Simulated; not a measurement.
**P: one change and its effect**

System: P (P2/m, 2 atoms in the cell).
Method of the first run: Kohn-Sham DFT of a periodic cell, PBE, built-in PAW, no spin polarisation.

The structure derives from a Materials Project entry. Text and figures count atoms from 1; the logs count them from 0 in places.

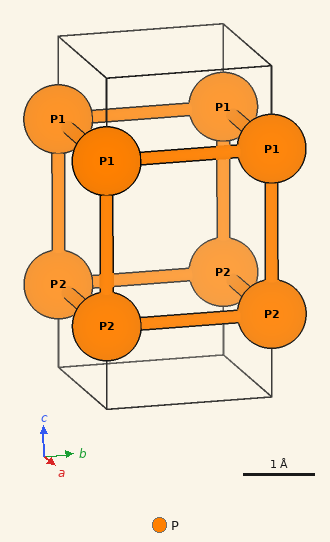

Figure 1. The input geometry (ball-and-stick view of the cell of the calculation, seen slightly off an axis; atoms are numbered from 1 in the order of the input). An atom can appear more than once, as a periodic image. Near neighbours in the periodic cell (some may lie outside the picture): P has 6 P at 2.42 to 2.44 Å.

## The input, the first run
```yaml
crystal:
  lattice:
    - [2.4246941115, 0.0, 0.0]
    - [0.0, 2.4385351442, 0.0]
    - [-0.0203144631, 0.0, 4.8524328982]
  atoms:
    - { symbol: P, position: [3.0e-08, 0.0, 0.74942536] }
    - { symbol: P, position: [0.99999997, 0.0, 0.25057464] }
hamiltonian:
  xc: pbe
  pseudopotentials: { kind: paw }
kpoints:
  mp_grid: { grid: [11, 11, 6] }
scf:
  occupations: { method: fermi_dirac, width: 0.05 }
output:
  forces: true
  stress: true
  eigenvalues: true
relax:
  f_tol: 0.01
  max_steps: 40
  cell: { stress_tol: 0.05 }
```

Launched with:
```bash
dft run input.yaml --threads 2 --pin off --max-ram 5632MiB --backend cpu --events-out ev --progress --plain --runs-dir out
```

Hardware: 2 threads of Arm Neoverse V2, 24 GiB of memory available, shared host.

## Output, shortened to warnings, some set-up lines, iterations and results (the first run)
```
Basis set: ecut = 420 eV, 545 PW (Γ), exchange–correlation on 36×36×72 points (8 copies of the dense FFT grid, shifted against one another)
Symmetry: 4 space group operations
k-points: 204 of 726
Initial density: superposition of atomic densities (neutral atoms: chi_scale 0, normalization atom), corrected by the library's trained network
[...]
SCF iter   1: F=—  HF=-1511.138252 eV  |F-HF|=—  |Δ(HF+E_count)|=         —  Δρ=2.44e-3  dr2=1.21e-3  ethr=1.77e-3  ⟨swp⟩=6.2  Hψ=15360  notcnv=0
SCF iter   2: F=—  HF=-1511.138015 eV  |F-HF|=—  |Δ(HF+E_count)|=   2.37e-4  Δρ=1.51e-3  dr2=4.77e-4  ethr=1.21e-5  ⟨swp⟩=1.8  Hψ=3846  notcnv=0  defer=2
SCF iter   3: F=—  HF=-1511.137984 eV  |F-HF|=—  |Δ(HF+E_count)|=   3.17e-5  Δρ=1.07e-4  dr2=2.27e-6  ethr=4.77e-6  ⟨swp⟩=2.0  Hψ=2760  notcnv=0  defer=2
SCF iter   4: F=—  HF=-1511.137983 eV  |F-HF|=—  |Δ(HF+E_count)|=   7.32e-7  Δρ=3.69e-5  dr2=1.38e-6  ethr=2.27e-8  ⟨swp⟩=2.3  Hψ=2780  notcnv=0  defer=2
SCF iter   5: F=—  HF=-1511.137983 eV  |F-HF|=—  |Δ(HF+E_count)|=   2.67e-7  Δρ=1.90e-5  dr2=3.71e-7  ethr=1.38e-8  ⟨swp⟩=2.0  Hψ=2331  notcnv=0  defer=2
[... 121 lines ...]
SCF iter   6: F=-1511.145145 eV  HF=-1511.145145 eV  |F-HF|=1.14e-12  |Δ(HF+E_count)|=  3.41e-12  Δρ=5.52e-9  dr2=6.92e-15  ethr=1.00e-12  ⟨swp⟩=1.0  Hψ=1838  notcnv=0
SCF iter   7: F=-1511.145145 eV  HF=-1511.145145 eV  |F-HF|=2.27e-13  |Δ(HF+E_count)|=  6.82e-13  Δρ=7.81e-10  dr2=1.74e-16  ethr=1.00e-12  ⟨swp⟩=1.0  Hψ=1843  notcnv=0
SCF iter   8: F=-1511.145145 eV  HF=-1511.145145 eV  |F-HF|=2.27e-13  |Δ(HF+E_count)|=  2.27e-13  Δρ=4.65e-10  dr2=5.45e-17  ethr=1.00e-12  ⟨swp⟩=3.5  Hψ=8101  notcnv=0
SCF 16 converged in 8 iterations: F = -1511.145145 eV  dr2 = 5.45e-17
relax step  16: F+E_penalty+E_count = -1511.14514538 eV  Δ(F+E_penalty+E_count) = -1.715e-4 eV  max|allowed force component| = 3.264e-4 eV/Å  Δτ_max = 0.0000 Å  P = +0.021 …
basis re-selected at this cell: Δ(F+E_penalty+E_count) = -1.715e-4 eV, ΔP = +0.014 GPa vs the last step (what re-selecting the basis moved, of the pressure what is left beyond the Pulay correction that the steps carried, after the strain that the cell walked since its last selection, with what the …
SCF converged after 8 iterations
Free energy (F): -1511.145145 eV
Harris-Foulkes:  -1511.145145 eV  (|F-HF|=2.27e-13)
Internal energy: -1511.140011 eV  (E = F + TS)
E sigma→0 (E₀):  -1511.142578 eV
Entropy (-TS):   -0.005134 eV (-2.567 meV/atom)
Fermi energy:    10.830132 eV
--- Per-component energies (eV) ---
  E_band       = 41.676663
  E_kinetic    = 142.628024
  E_local      = -52.856888  (includes V_loc(G=0)·N_el)
  E_nonlocal   = 66.548123
  E_hartree    = 11.725209
  E_xc         = -124.114182
  E_vxc        = -123.248958  (∫ρ·V_xc dr)
  E_paw        = -1138.393071  (= ΣΔE_a)
  E_vpaw       = -14.844064  (= ΣTr[D̂ρ^β])
  E_aug_tail   = 0.000006  (compensation charges beyond the density's cutoff)
  E_ewald      = -416.677233
  E_smearing   = -0.005134  (= −TS)
  E_closure    = 0.000000  (closes the sum)
  Σ components = -1511.145145   (vs F -1511.145145, Δ=0.00e0)
--- Forces (eV/Å), atoms counted from 1 ---
  atom   1  P     -0.00008525     0.00000000     0.00032645
  atom   2  P      0.00008525    -0.00000000    -0.00032645
  max |Σ_I F_I| component: 5.42e-20 eV/Å
--- Stress (GPa, compression-positive) ---
       -0.009182       0.000000       0.006148
        0.000000       0.040620      -0.000000
        0.006148      -0.000000       0.030998
  P = ⅓ Tr σ = 0.0208 GPa (0.208 kbar)
--- Relaxed structure (15 steps of the walk, 14 accepted, 1 SCFs on fresh bases) ---
  F+E_penalty+E_count = -1511.14514538 eV   max|allowed force component| = 3.264e-4 eV/Å   (the final SCF, on the basis selected at the relaxed cell)
  cell:  # Å, volume = 29.4049 Å³
    - [2.4689045760342028, 0.0, 0.005083192125884209]
    - [0.0, 2.4682832390085006, 0.0]
    - [-0.010512098036146953, 0.0, 4.8252294005875225]
  atoms:
    - { symbol: P, position: [1.5736014151252788e-5, 0.0, 0.7452303012285384] }
    - { symbol: P, position: [0.9999842639858488, 0.0, 0.2547696987714617] }
```

For the second run the input was changed thus:
```diff
+  dispersion: d3bjatm
```

What does this change do to the results?

The total energies belong to different models, so their difference says nothing on which is more stable or more accurate. The volume per atom goes from 14.70 to 14.05 Å³. The SCF takes 31 iterations over all geometry steps against 99. On the same kind of shared host the second run took about 0.33 times as long.

## Output, shortened to warnings, some set-up lines, iterations and results (the second run)
```
Basis set: ecut = 420 eV, 545 PW (Γ), exchange–correlation on 36×36×72 points (8 copies of the dense FFT grid, shifted against one another)
Symmetry: 4 space group operations
k-points: 204 of 726
Initial density: superposition of atomic densities (neutral atoms: chi_scale 0, normalization atom), corrected by the library's trained network
[...]
SCF iter   1: F=—  HF=-1512.058762 eV  |F-HF|=—  |Δ(HF+E_count)|=         —  Δρ=2.44e-3  dr2=1.21e-3  ethr=1.77e-3  ⟨swp⟩=6.2  Hψ=15360  notcnv=0
SCF iter   2: F=—  HF=-1512.058525 eV  |F-HF|=—  |Δ(HF+E_count)|=   2.37e-4  Δρ=1.51e-3  dr2=4.77e-4  ethr=1.21e-5  ⟨swp⟩=1.8  Hψ=3846  notcnv=0  defer=2
SCF iter   3: F=—  HF=-1512.058493 eV  |F-HF|=—  |Δ(HF+E_count)|=   3.17e-5  Δρ=1.07e-4  dr2=2.27e-6  ethr=4.77e-6  ⟨swp⟩=2.0  Hψ=2760  notcnv=0  defer=2
SCF iter   4: F=—  HF=-1512.058493 eV  |F-HF|=—  |Δ(HF+E_count)|=   7.32e-7  Δρ=3.69e-5  dr2=1.38e-6  ethr=2.27e-8  ⟨swp⟩=2.3  Hψ=2780  notcnv=0  defer=2
SCF iter   5: F=—  HF=-1512.058492 eV  |F-HF|=—  |Δ(HF+E_count)|=   2.67e-7  Δρ=1.90e-5  dr2=3.71e-7  ethr=1.38e-8  ⟨swp⟩=2.0  Hψ=2331  notcnv=0  defer=2
[... 31 lines ...]
SCF iter   5: F=-1512.063867 eV  HF=-1512.063867 eV  |F-HF|=9.09e-13  |Δ(HF+E_count)|=  2.27e-13  Δρ=5.82e-8  dr2=2.49e-13  ethr=1.00e-12  ⟨swp⟩=1.0  Hψ=1837  notcnv=0
SCF iter   6: F=-1512.063867 eV  HF=-1512.063867 eV  |F-HF|=2.27e-13  |Δ(HF+E_count)|=  9.09e-13  Δρ=7.49e-9  dr2=8.22e-15  ethr=1.00e-12  ⟨swp⟩=1.0  Hψ=1837  notcnv=0
SCF iter   7: F=-1512.063867 eV  HF=-1512.063867 eV  |F-HF|=6.82e-13  |Δ(HF+E_count)|=    0.00e0  Δρ=4.08e-9  dr2=1.11e-15  ethr=1.00e-12  ⟨swp⟩=3.6  Hψ=7883  notcnv=0
SCF 5 converged in 7 iterations: F = -1512.063867 eV  dr2 = 1.11e-15
relax step   5: F+E_penalty+E_count = -1512.06386728 eV  Δ(F+E_penalty+E_count) = +8.602e-5 eV  max|allowed force component| = 1.579e-4 eV/Å  Δτ_max = 0.0000 Å  P = -0.002 …
basis re-selected at this cell: Δ(F+E_penalty+E_count) = +8.602e-5 eV, ΔP = -0.008 GPa vs the last step (what re-selecting the basis moved, of the pressure what is left beyond the Pulay correction that the steps carried, after the strain that the cell walked since its last selection, with what the …
SCF converged after 7 iterations
Free energy (F): -1512.063867 eV
Harris-Foulkes:  -1512.063867 eV  (|F-HF|=6.82e-13)
Internal energy: -1512.057049 eV  (E = F + TS)
E sigma→0 (E₀):  -1512.060458 eV
Entropy (-TS):   -0.006818 eV (-3.409 meV/atom)
Fermi energy:    11.518900 eV
--- Per-component energies (eV) ---
  E_band       = 47.035134
  E_kinetic    = 144.872761
  E_local      = -46.671526  (includes V_loc(G=0)·N_el)
  E_nonlocal   = 66.631000
  E_hartree    = 10.758100
  E_xc         = -125.013875
  E_vxc        = -124.435016  (∫ρ·V_xc dr)
  E_paw        = -1138.442784  (= ΣΔE_a)
  E_vpaw       = -14.878292  (= ΣTr[D̂ρ^β])
  E_aug_tail   = 0.000007  (compensation charges beyond the density's cutoff)
  E_ewald      = -423.252401
  E_disp       = -0.938331  (pairwise vdW)
  E_smearing   = -0.006818  (= −TS)
  E_closure    = 0.000000  (closes the sum)
  Σ components = -1512.063867   (vs F -1512.063867, Δ=0.00e0)
--- Forces (eV/Å), atoms counted from 1 ---
  atom   1  P     -0.00000054     0.00000000     0.00015794
  atom   2  P      0.00000054    -0.00000000    -0.00015794
  max |Σ_I F_I| component: 0.00e0 eV/Å
--- Stress (GPa, compression-positive) ---
        0.017543       0.000000       0.001386
        0.000000       0.021285      -0.000000
        0.001386      -0.000000      -0.044734
  P = ⅓ Tr σ = -0.0020 GPa (-0.020 kbar)
--- Relaxed structure (4 steps of the walk, 4 accepted, 1 SCFs on fresh bases) ---
  F+E_penalty+E_count = -1512.06386728 eV   max|allowed force component| = 1.579e-4 eV/Å   (the final SCF, on the basis selected at the relaxed cell)
  cell:  # Å, volume = 28.1069 Å³
    - [2.4169393297906128, 0.0, 0.005043393274133019]
    - [0.0, 2.416905940729073, 0.0]
    - [-0.010156372827074624, 0.0, 4.8115490098061615]
  atoms:
    - { symbol: P, position: [2.5758662277382965e-8, 0.0, 0.749987873675945] }
    - { symbol: P, position: [0.9999999742413377, 0.0, 0.25001212632405506] }
```

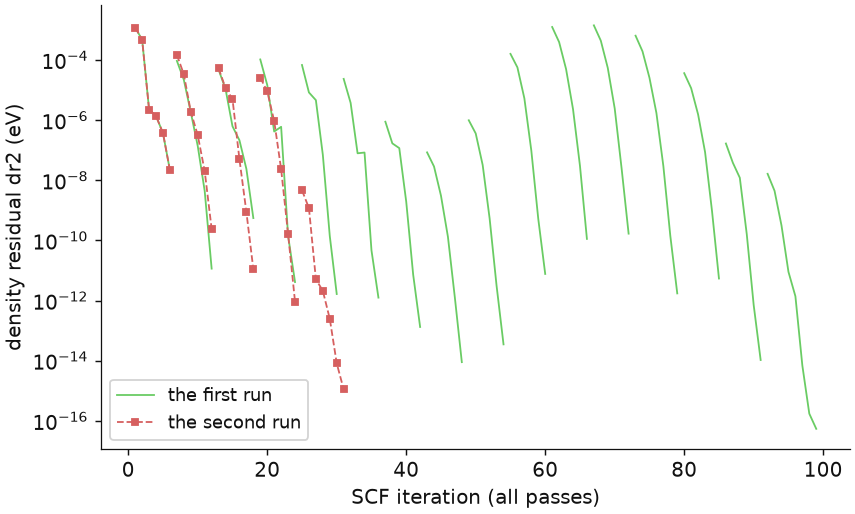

Figure 2. Convergence of the two runs: density residual dr2 against the SCF iteration. A break in a curve parts two SCF passes. The first run takes 99 iterations in all, and the second run takes 31.

## The two runs side by side

```csv
quantity,the first run,the second run
outcome,converged,converged
free energy per atom (eV),−755.5726,−756.0319
"energy per atom, smearing taken to zero (eV)",−755.5713,−756.0302
gap on the mesh (eV),0.00,0.00
pressure (GPa),0.02,0.00
volume per atom (Å³),14.70,14.05
largest force (eV/Å),0.000,0.000
SCF iterations,99,31
irreducible k-points,204,204
wall time (shared host),31 s,10 s
```
